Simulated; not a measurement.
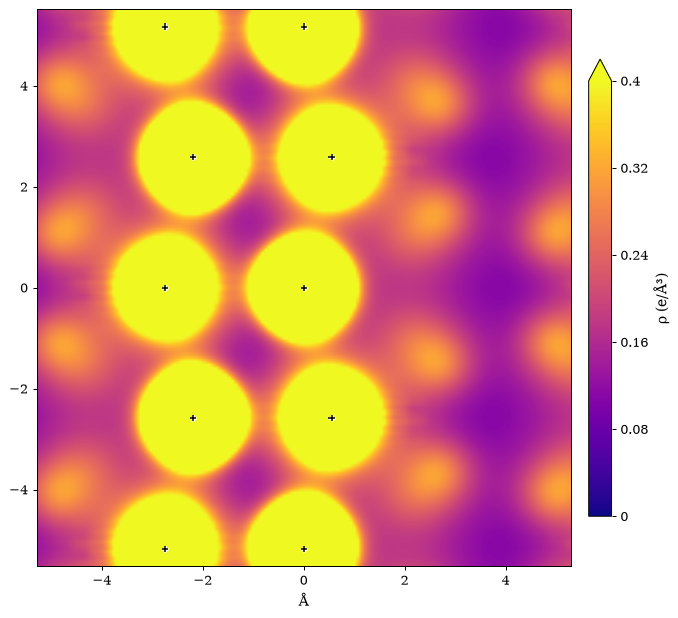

The valence pseudo-density on a plane through atoms (crosses mark nuclei in the plane).

Method: DFT PBEsol, scalar-relativistic, plane waves, PAW.

Candidates:
A. ZrNi, a = 3.25 Å, b = 9.88 Å, c = 4.02 Å, α = 90.00°, β = 90.00°, γ = 90.00°. Space group Cmcm; computed without spin polarisation.
B. BaH2, a = 6.64 Å, b = 4.11 Å, c = 7.71 Å, α = 90.00°, β = 90.00°, γ = 90.00°. Space group Pnma.
C. RbCl, a = 6.76 Å, b = 6.76 Å, c = 6.76 Å, α = 90.00°, β = 90.00°, γ = 90.00°. Space group Fm-3m; changed on purpose from its base cell (volume × 1.10).

Which system is this?

Candidate A: ZrNi on the (101) plane of the conventional cell, which holds Zr and Ni. Zr–Ni (2.65 Å): the density is about 0.31 e/Å³ at the midpoint. Zr–Ni (2.75 Å): ρ is about 0.29 e/Å³ halfway.

Time and hardware: 3 timed runs behind this (inputs of 2 to 12 atoms) needed 1.5 s to 1.9 min of wall time each, on 1 to 8 threads of AMD EPYC (Zen 3) or AMD EPYC 7R43 (Zen 3). The hosts were shared with other jobs. The program was a development build.
